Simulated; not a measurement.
**Geometry relaxation of Al₂Ru**

Al₂Ru (3 atoms in the cell), computed with DFT PBEsol, scalar-relativistic, plane waves, PAW, no spin polarisation.

The structure derives from a Materials Project entry. It belongs to a series of runs on one base structure; here: volume × 0.97, shape and atoms relaxed. Figures and captions count atoms from 1; the log counts them from 0 in places.

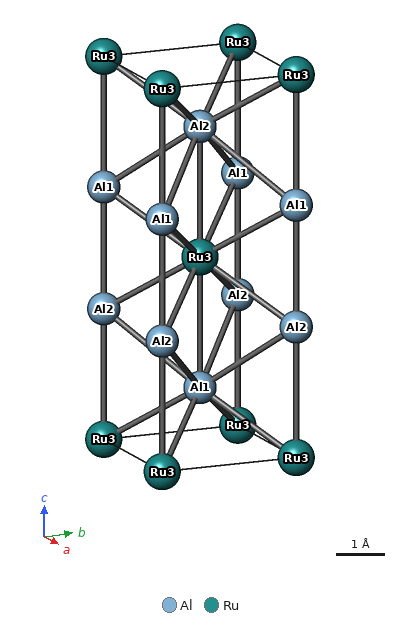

Figure 1. The starting structure (ball-and-stick view of the cell 2 times as large as that of the calculation, set on its symmetry axes, seen slightly off an axis; atoms are numbered from 1 in the order of the input).

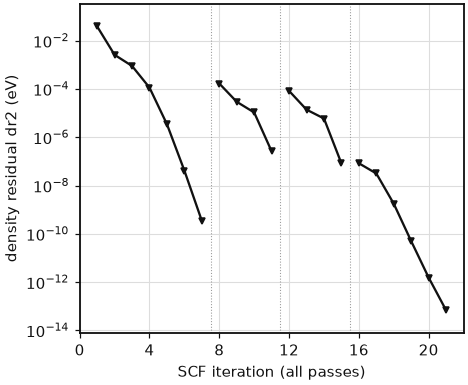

Figure 2. Convergence of the self-consistent field: density residual dr2 against the SCF iteration. The dotted lines part the SCF passes of the relaxation: geometry steps, rejected trials and re-solves on a re-selected basis. The passes take 7, 4, 4 and 6 iterations.

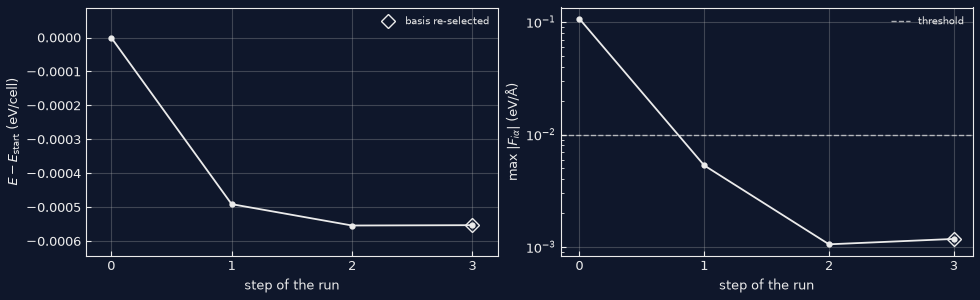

Figure 3. Progress of the relaxation, step by step (the first geometry is step 0 here and step 1 in the log). The largest moves relative to the cell, 0.006 Å, are those of Al1 and Al2. Ru stays in place. Among the contacts that change: Al1–Ru3 2.843 → 2.834 Å, Al1–Al2 2.653 → 2.661 Å. The space group stays I4/mmm (No. 139). After 2 geometry steps the energy has fallen by 0.6 meV per cell of the calculation. Largest force component: 0.11 eV/Å at the start, 0.0012 eV/Å at the end. Pressure: 5.95 GPa at the start and 5.80 GPa at the end. A last SCF at the same geometry on a re-selected plane-wave basis shifts the energy by +0.0 meV per cell of the calculation. (Atoms are counted from 1 in the order of the input.)

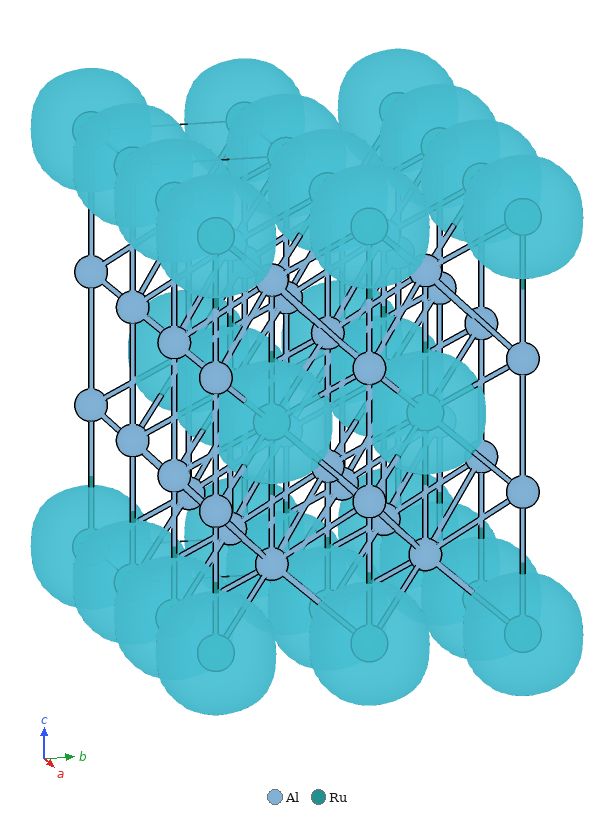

Figure 4. Isosurface of the valence electron density at 0.4 e/Å³ (cyan), seen slightly off an axis. Sticks mark near contacts. The outline is the cell set on symmetry axes. At this value the density breaks into separate islands; it holds about 65 % of the electrons treated as valence (semicore included). It is pinched off along the Al–Ru (2.56 Å), Al–Al (2.65 Å) and Al–Ru (2.83 Å) contacts. On the grid the lowest density along these lines, outside the cores, is 0.29 e/Å³ (Al–Ru, 2.56 Å), 0.23 e/Å³ (Al–Al, 2.65 Å) and 0.28 e/Å³ (Al–Ru, 2.83 Å). The fields are those of the smooth PAW valence density.

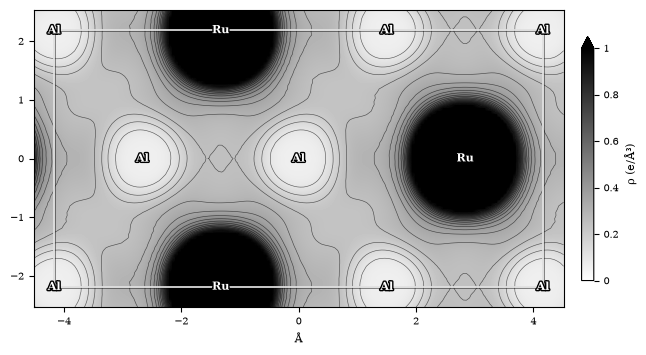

Figure 5. Valence pseudo-density on the (11̄0) plane of the conventional cell. Al–Ru (2.56 Å): ρ is about 0.39 e/Å³ halfway. Al–Al (2.65 Å): ρ at the midpoint is about 0.23 e/Å³. Al–Ru (2.83 Å): ρ at the midpoint is about 0.31 e/Å³. Away from the nuclei the density in this plane falls to 0.22 e/Å³ at its lowest.

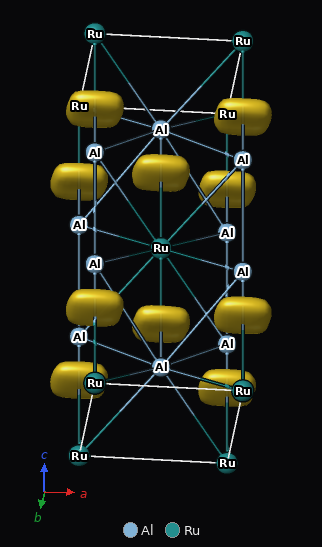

Figure 6. Isosurface of the electron localisation function at 0.65 (yellow), seen at an oblique angle. Only the valence region is drawn (cores and ρ < 0.01 e/Å³ removed). Sticks mark near contacts. The outline is the cell set on symmetry axes. Along the contacts the grid gives the following. Al–Ru (2.56 Å): the ELF is about 0.40 at the midpoint (no shared electron pair). Al–Al (2.65 Å): the ELF is about 0.55 at the midpoint; no localised pair between them.

These pictures come from the run below.

**Input file**
```yaml
crystal:
  lattice:
    - [-1.5449133705, 1.5449133705, 4.1690082381]
    - [1.5449133705, -1.5449133705, 4.1690082381]
    - [1.5449133705, 1.5449133705, -4.1690082381]
  atoms:
    - { symbol: Al, position: [0.6590760825, 0.6590760825, 0.0] }
    - { symbol: Al, position: [0.3409239175, 0.3409239175, 0.0] }
    - { symbol: Ru, position: [0.0, 0.0, 0.0] }
basis:
  ecutwfc: 420
kpoints:
  mp_grid: { grid: [18, 18, 18] }
hamiltonian:
  xc: pbesol
scf:
  occupations: { method: gaussian, width: 0.1 }
output:
  forces: true
  stress: true
  eigenvalues: true
  write_density: true
  write_potential: true
  elf: true
  volumetric_format: npy
relax:
  adjacent_minimum: "off"
  f_tol: 0.01
  max_steps: 30
  cell: { stress_tol: 0.1, fix: [volume] }
```

Run as:
```bash
dft run input.yaml --threads 1 --pin off --max-ram 2560MiB --backend cpu --events-out ev --progress --plain --runs-dir out
```

**Output**
```
Engine: dft, x86_64-unknown-linux-gnu
Pseudopotentials: kind: paw
Pseudopotential: Al, paw, valence charge 3, recommended cutoff 420 eV (normal), Al.paw
Pseudopotential: Ru, paw, valence charge 16, recommended cutoff 420 eV (normal), Ru.paw
Functional definition: PBEsol
  exchange = pbesol_x
  correlation = pbesol_c
Crystal: 3 atoms, lattice volume = 39.802 Å³
Basis set: ecut = 420 eV, 785 PW (Γ), exchange–correlation on 64×64×64 points (8 copies of the dense FFT grid, shifted against one another)
Bands: 15, of which v1, the nominal top of the filled ones, is band 11 counted from 1 (10 counted from 0)
Symmetry: 16 space group operations
Space group: I4/mmm (ITA 139), of the structure as read, at distance tolerance 3.4e-5 Å
k-points: 480 of 5832
Non-local potential: Al, projectors of the file, l = 0: 2, l = 1: 2, l = 2: 1
Non-local potential: Ru, projectors of the file, l = 0: 3, l = 1: 2, l = 2: 2, l = 3: 1
PAW form: soft (Blöchl's): semilocal exchange-correlation on the pseudo side does not see the compensation charge
PAW frozen core: Al, regenerated for the run's functional, and the local potential with it (the file was generated under x = pbe(κ = 0.804, μ = 0.2195149727645171), c = pbe(β = 0.06672455060314922))
PAW frozen core: Ru, regenerated for the run's functional, and the local potential with it (the file was generated under x = pbe(κ = 0.804, μ = 0.2195149727645171), c = pbe(β = 0.06672455060314922))
PAW one-centre angular grid: Al, 110 points (default); XC on 64 Gauss nodes
PAW one-centre angular grid: Ru, 590 points (default); XC on 64 Gauss nodes
Initial density: superposition of atomic densities (neutral atoms: chi_scale 0, normalization atom), corrected by the library's trained network
Initial wavefunctions: pseudopotential atomic-orbital guess
Functional: x = pbesol(κ = 0.804, μ = 0.12345679012345678), c = pbesol(β = 0.046)
SCF iter   1: F=—  HF=-6867.558621 eV  |F-HF|=—  |Δ(HF+E_count)|=         —  Δρ=8.88e-3  dr2=3.90e-2  ethr=1.77e-3  ⟨swp⟩=5.2  Hψ=39248  notcnv=0
preconditioner: auto → Kerker (q_TF=auto, 2.472 Å⁻¹)  [metal: Δε(μ)=0.077 eV  Ē_g=7.533 eV  σ=0.100 eV  W_gap=0.40  n_scr=10 (ndim 8)  ℏωp=22.0 eV  f_vac=0.000  D(μ)=0.12/eV (n_scr^D=0)]
SCF iter   2: F=—  HF=-6867.551673 eV  |F-HF|=—  |Δ(HF+E_count)|=   6.95e-3  Δρ=2.77e-3  dr2=2.59e-3  ethr=1.77e-4  ⟨swp⟩=2.2  Hψ=13299  notcnv=0
SCF iter   3: F=—  HF=-6867.551253 eV  |F-HF|=—  |Δ(HF+E_count)|=   4.20e-4  Δρ=1.57e-3  dr2=8.97e-4  ethr=1.18e-5  ⟨swp⟩=1.5  Hψ=7927  notcnv=0
SCF iter   4: F=—  HF=-6867.551021 eV  |F-HF|=—  |Δ(HF+E_count)|=   2.32e-4  Δρ=5.49e-4  dr2=1.14e-4  ethr=4.08e-6  ⟨swp⟩=1.2  Hψ=7808  notcnv=0
SCF iter   5: F=—  HF=-6867.550988 eV  |F-HF|=—  |Δ(HF+E_count)|=   3.28e-5  Δρ=9.07e-5  dr2=3.48e-6  ethr=5.17e-7  ⟨swp⟩=2.7  Hψ=11066  notcnv=0
SCF iter   6: F=—  HF=-6867.550990 eV  |F-HF|=—  |Δ(HF+E_count)|=   1.95e-6  Δρ=1.07e-5  dr2=4.17e-8  ethr=4.55e-10  ⟨swp⟩=6.1  Hψ=43905  notcnv=0
SCF iter   7: F=-6867.550990 eV  HF=-6867.550990 eV  |F-HF|=2.22e-10  |Δ(HF+E_count)|=   1.30e-8  Δρ=8.81e-7  dr2=3.46e-10  ethr=1.90e-10  ⟨swp⟩=5.0  Hψ=40291  notcnv=0
SCF 1 converged in 7 iterations: F = -6867.550990 eV  dr2 = 3.46e-10
  greatest PAW one-centre occupation: 0.999 electrons in one spin orbital (limit 2), on the Ru atom at site 2 (counted from 0), in its partial waves of l = 0
relax step   1: F+E_penalty+E_count = -6867.55099031 eV  Δ(F+E_penalty+E_count) = +0.000e0 eV  max|allowed force component| = 1.070e-1 eV/Å  Δτ_max = 0.0000 Å  P = +5.947 GPa  Ω = 39.802 Å³  fix = [volume]  reactions: volume +5.947 GPa  (7 SCF iters, dr2 threshold 1.00e-7 eV, accepted)
Initial density: handed on by an earlier stage of this run
Initial wavefunctions: those handed on with the density
iter 1 solved again at ethr=7.65e-7 eV; its pass at ethr=3.10e-3 eV (dr2=1.68e-4 eV) is discarded
SCF iter   1: F=—  HF=-6867.551516 eV  |F-HF|=—  |Δ(HF+E_count)|=         —  Δρ=4.68e-4  dr2=1.68e-4  ethr=7.65e-7  ⟨swp⟩=1.3  Hψ=36630  notcnv=0
preconditioner: auto → Kerker (q_TF=auto, 2.472 Å⁻¹)  [metal: Δε(μ)=0.020 eV  Ē_g=7.534 eV  σ=0.100 eV  W_gap=0.11  n_scr=10 (ndim 8)  ℏωp=22.0 eV  f_vac=0.000  D(μ)=0.22/eV (n_scr^D=0)]
SCF iter   2: F=—  HF=-6867.551491 eV  |F-HF|=—  |Δ(HF+E_count)|=   2.53e-5  Δρ=2.22e-4  dr2=2.94e-5  ethr=7.65e-7  ⟨swp⟩=1.2  Hψ=7471  notcnv=0
SCF iter   3: F=—  HF=-6867.551484 eV  |F-HF|=—  |Δ(HF+E_count)|=   6.84e-6  Δρ=9.76e-5  dr2=1.06e-5  ethr=1.34e-7  ⟨swp⟩=1.4  Hψ=8361  notcnv=0
SCF iter   4: F=-6867.551481 eV  HF=-6867.551481 eV  |F-HF|=1.90e-7  |Δ(HF+E_count)|=   3.20e-6  Δρ=2.46e-5  dr2=2.61e-7  ethr=1.36e-9  ⟨swp⟩=6.4  Hψ=44429  notcnv=0
SCF 2 converged in 4 iterations: F = -6867.551481 eV  dr2 = 2.61e-7
relax step   2: F+E_penalty+E_count = -6867.55148080 eV  Δ(F+E_penalty+E_count) = -4.905e-4 eV  max|allowed force component| = 5.321e-3 eV/Å  Δτ_max = 0.0049 Å  P = +5.805 GPa  Ω = 39.802 Å³  energy of the carried Pulay correction = +7.023e-17 eV  fix = [volume]  reactions: volume +5.805 GPa  (4 SCF iters, dr2 threshold 3.00e-7 eV, accepted)
iter 1 solved again at ethr=3.41e-7 eV; its pass at ethr=3.10e-3 eV (dr2=7.49e-5 eV) is discarded
SCF iter   1: F=—  HF=-6867.551564 eV  |F-HF|=—  |Δ(HF+E_count)|=         —  Δρ=3.26e-4  dr2=8.30e-5  ethr=3.41e-7  ⟨swp⟩=2.0  Hψ=41227  notcnv=0
preconditioner: auto → Kerker (q_TF=auto, 2.472 Å⁻¹)  [metal: Δε(μ)=0.023 eV  Ē_g=7.536 eV  σ=0.100 eV  W_gap=0.13  n_scr=10 (ndim 8)  ℏωp=22.0 eV  f_vac=0.000  D(μ)=0.23/eV (n_scr^D=0)]
SCF iter   2: F=—  HF=-6867.551550 eV  |F-HF|=—  |Δ(HF+E_count)|=   1.42e-5  Δρ=1.51e-4  dr2=1.39e-5  ethr=3.41e-7  ⟨swp⟩=2.5  Hψ=9468  notcnv=0
SCF iter   3: F=—  HF=-6867.551546 eV  |F-HF|=—  |Δ(HF+E_count)|=   3.47e-6  Δρ=7.52e-5  dr2=5.96e-6  ethr=6.30e-8  ⟨swp⟩=2.2  Hψ=11773  notcnv=0
SCF iter   4: F=-6867.551544 eV  HF=-6867.551544 eV  |F-HF|=5.45e-8  |Δ(HF+E_count)|=   1.96e-6  Δρ=1.62e-5  dr2=8.23e-8  ethr=9.08e-10  ⟨swp⟩=6.3  Hψ=43612  notcnv=0
SCF 3 converged in 4 iterations: F = -6867.551544 eV  dr2 = 8.23e-8
relax step   3: F+E_penalty+E_count = -6867.55154411 eV  Δ(F+E_penalty+E_count) = -6.331e-5 eV  max|allowed force component| = 1.058e-3 eV/Å  Δτ_max = 0.0007 Å  P = +5.801 GPa  Ω = 39.802 Å³  energy of the carried Pulay correction = -2.341e-18 eV  fix = [volume]  reactions: volume +5.801 GPa  (4 SCF iters, dr2 threshold 2.00e-7 eV, accepted)
Initial wavefunctions: pseudopotential atomic-orbital guess (no wavefunctions were taken with the density)
iter 1 solved again at ethr=6.24e-8 eV; its pass at ethr=3.10e-3 eV (dr2=1.37e-5 eV) is discarded
SCF iter   1: F=—  HF=-6867.551544 eV  |F-HF|=—  |Δ(HF+E_count)|=         —  Δρ=1.68e-5  dr2=8.34e-8  ethr=6.24e-8  ⟨swp⟩=3.0  Hψ=58020  notcnv=0
preconditioner: auto → Kerker (q_TF=auto, 2.472 Å⁻¹)  [metal: Δε(μ)=0.024 eV  Ē_g=7.537 eV  σ=0.100 eV  W_gap=0.13  n_scr=10 (ndim 8)  ℏωp=22.0 eV  f_vac=0.000  D(μ)=0.23/eV (n_scr^D=0)]
SCF iter   2: F=—  HF=-6867.551543 eV  |F-HF|=—  |Δ(HF+E_count)|=   1.19e-6  Δρ=8.68e-6  dr2=3.15e-8  ethr=3.79e-10  ⟨swp⟩=2.2  Hψ=10987  notcnv=0
SCF iter   3: F=—  HF=-6867.551543 eV  |F-HF|=—  |Δ(HF+E_count)|=   1.02e-8  Δρ=1.40e-6  dr2=1.75e-9  ethr=1.43e-10  ⟨swp⟩=2.1  Hψ=9669  notcnv=0
iter 4 did not close the SCF: its close was put off for the readings that it lacked (scf_convergence_deferred on its scf_iter line)
SCF iter   4: F=-6867.551543 eV  HF=-6867.551543 eV  |F-HF|=3.64e-11  |Δ(HF+E_count)|=  6.33e-10  Δρ=2.44e-7  dr2=4.92e-11  ethr=7.95e-12  ⟨swp⟩=2.1  Hψ=10233  notcnv=0
iter 5 did not close the SCF: its close was put off for the readings that it lacked (scf_convergence_deferred on its scf_iter line)
SCF iter   5: F=-6867.551543 eV  HF=-6867.551543 eV  |F-HF|=9.09e-13  |Δ(HF+E_count)|=  1.00e-11  Δρ=5.45e-8  dr2=1.53e-12  ethr=1.00e-12  ⟨swp⟩=1.1  Hψ=7229  notcnv=0
SCF iter   6: F=-6867.551543 eV  HF=-6867.551543 eV  |F-HF|=0.00e0  |Δ(HF+E_count)|=    0.00e0  Δρ=1.09e-8  dr2=6.76e-14  ethr=1.00e-12  ⟨swp⟩=3.2  Hψ=26989  notcnv=0
SCF 4 converged in 6 iterations: F = -6867.551543 eV  dr2 = 6.76e-14
relax step   4: F+E_penalty+E_count = -6867.55154320 eV  Δ(F+E_penalty+E_count) = +9.100e-7 eV  max|allowed force component| = 1.181e-3 eV/Å  Δτ_max = 0.0000 Å  P = +5.801 GPa  Ω = 39.802 Å³  fix = [volume]  reactions: volume +5.801 GPa  stress off target by 4.57e-2 GPa on what of the cell is left free  SCF on the basis re-selected at this cell (its energy is not comparable with the rows above)  (6 SCF iters)
basis re-selected at this cell: Δ(F+E_penalty+E_count) = +9.100e-7 eV, ΔP = -0.000 GPa vs the last step (what re-selecting the basis moved, of the pressure what is left beyond the Pulay correction that the steps carried, after the strain that the cell walked since its last selection, with what the two solves' SCF thresholds leave and, on support functions, any second-order correction that the steps lacked; it is no measure of the basis error at this ecutwfc). This SCF's stress stands 4.57e-2 GPa from its target on what of the cell is left free (relax.cell.stress_tol is 1.00e-1 GPa) and its largest allowed force component is 1.18e-3 eV/Å (relax.f_tol is 1.00e-2 eV/Å): within both
SCF converged after 6 iterations
Free energy (F): -6867.551543 eV
Harris-Foulkes:  -6867.551543 eV  (|F-HF|=0.00e0)
Internal energy: -6867.550370 eV  (E = F + TS)
E sigma→0 (E₀):  -6867.550957 eV
Entropy (-TS):   -0.001173 eV (-0.391 meV/atom)
Fermi energy:    14.577066 eV
--- Per-component energies (eV) ---
  E_band       = -135.316832
  E_kinetic    = 568.927218
  E_local      = -2113.157426  (includes V_loc(G=0)·N_el)
  E_nonlocal   = 366.365474
  E_hartree    = 787.716248
  E_xc         = -272.071301
  E_vxc        = -301.903484  (∫ρ·V_xc dr)
  E_paw        = -4310.096894  (= ΣΔE_a)
  E_vpaw       = -230.980931  (= ΣTr[D̂ρ^β])
  E_aug_tail   = -0.000194  (compensation charges beyond the density's cutoff)
  E_ewald      = -1895.525070
  E_core_change = 0.291574  (= ΣΔE_core)
  E_smearing   = -0.001173  (= −TS)
  E_closure    = 0.000000  (closes the sum)
  Σ components = -6867.551543   (vs F -6867.551543, Δ=0.00e0)
--- Forces (eV/Å), atoms counted from 1 ---
  atom   1  Al    -0.00000000     0.00000000    -0.00118076
  atom   2  Al    -0.00000000    -0.00000000     0.00118076
  atom   3  Ru     0.00000000     0.00000000     0.00000000
  max |Σ_I F_I| component: 6.94e-18 eV/Å
--- Stress (GPa, compression-positive) ---
        5.777702       0.000000       0.000000
        0.000000       5.777702       0.000000
        0.000000       0.000000       5.846281
  P = ⅓ Tr σ = 5.8006 GPa (58.006 kbar)
--- Band table (eV; the first three rows and the last of 480) ---
  k-point 0: bands = ["-57.9744", "-28.0211", "-28.0211", "-27.9530", "3.4359", "8.9727", "10.5794", "12.4988", "12.4988", "12.6315", "13.5863", "17.1252", "19.1399", "20.7995", "20.7995"]
  k-point 1: bands = ["-57.9738", "-28.0254", "-28.0251", "-27.9521", "3.5399", "9.0636", "10.6270", "11.9864", "12.3544", "13.2182", "13.4481", "17.1009", "18.8020", "20.2741", "20.6275"]
  k-point 2: bands = ["-57.9721", "-28.0377", "-28.0365", "-27.9495", "3.8481", "9.3252", "10.7705", "11.5155", "11.9675", "13.0533", "13.8861", "17.0499", "18.2856", "19.3244", "20.2892"]
  k-point 479: bands = ["-57.9744", "-28.0212", "-28.0212", "-27.9559", "5.3250", "5.9848", "10.4065", "11.8282", "12.9593", "12.9593", "13.6145", "17.7644", "17.7644", "20.8668", "21.2639"]
--- Relaxed structure (3 steps of the walk, 3 accepted, 1 SCFs on fresh bases) ---
  F+E_penalty+E_count = -6867.55154320 eV   max|allowed force component| = 1.181e-3 eV/Å   (the final SCF, on the basis selected at the relaxed cell)
  cell:  # Å, volume = 39.8016 Å³
    - [-1.5457278531748635, 1.5457278531748635, 4.1646158861539755]
    - [1.5457278531748635, -1.5457278531748635, 4.1646158861539755]
    - [1.5457278531748635, 1.5457278531748635, -4.1646158861539755]
  atoms:
    - { symbol: Al, position: [0.6597558471921842, 0.6597558471921842, -1.642225810915666e-35] }
    - { symbol: Al, position: [0.34024415280781584, 0.34024415280781584, -6.488602799949388e-36] }
    - { symbol: Ru, position: [-6.934996594327498e-20, -6.934996594327498e-20, -6.655167500987251e-36] }
```

**Trajectory as extended XYZ (Å, eV, eV/Å), 4 frames, from step=1 to step=4**
```
3
Lattice="-1.5449 1.5449 4.1690 1.5449 -1.5449 4.1690 1.5449 1.5449 -4.1690" Properties=species:S:1:pos:R:3:forces:R:3 step=1 energy=-6867.55099 pressure_GPa=5.95
Al    0.0000    0.0000    5.4954    0.0000   0.0000   0.1070
Al    0.0000    0.0000    2.8426    0.0000   0.0000  -0.1070
Ru    0.0000    0.0000    0.0000    0.0000   0.0000   0.0000
3
Lattice="-1.5445 1.5445 4.1710 1.5445 -1.5445 4.1710 1.5445 1.5445 -4.1710" Properties=species:S:1:pos:R:3:forces:R:3 step=2 energy=-6867.55148 pressure_GPa=5.80
Al    0.0000    0.0000    5.5030    0.0000   0.0000  -0.0053
Al    0.0000    0.0000    2.8391    0.0000   0.0000   0.0053
Ru    0.0000    0.0000    0.0000    0.0000   0.0000   0.0000
3
Lattice="-1.5457 1.5457 4.1646 1.5457 -1.5457 4.1646 1.5457 1.5457 -4.1646" Properties=species:S:1:pos:R:3:forces:R:3 step=3 energy=-6867.55154 pressure_GPa=5.80
Al    0.0000    0.0000    5.4953    0.0000   0.0000  -0.0011
Al    0.0000    0.0000    2.8340    0.0000   0.0000   0.0011
Ru    0.0000    0.0000    0.0000    0.0000   0.0000   0.0000
3
Lattice="-1.5457 1.5457 4.1646 1.5457 -1.5457 4.1646 1.5457 1.5457 -4.1646" Properties=species:S:1:pos:R:3:forces:R:3 step=4 energy=-6867.55154 pressure_GPa=5.80
Al    0.0000    0.0000    5.4953    0.0000   0.0000  -0.0012
Al    0.0000    0.0000    2.8340    0.0000   0.0000   0.0012
Ru    0.0000    0.0000    0.0000    0.0000   0.0000   0.0000
```

**Key numbers**

```tsv
quantity	value
outcome	converged
space group (tolerance 0.01 Å)	I4/mmm (139)
electrons treated	22
free energy	−6867.5515 eV
Fermi energy	14.577 eV
gap on the k-point mesh	none (metallic)
pressure	5.80 GPa
final volume	39.80 Å³
largest force (length of the vector) at the end	0.001 eV/Å
final cell	a = 4.703 Å, b = 4.703 Å, c = 4.703 Å, α = 141.63°, β = 141.63°, γ = 55.39°
hardware	1 thread of Intel Xeon @ 2.50GHz (Skylake/Cascade Lake), 189 GiB of memory available, shared host
wall time	3 min
peak memory	0.59 GiB
```

The cell is under a pressure of 5.8 GPa at this level, so it is not at its volume of zero pressure.
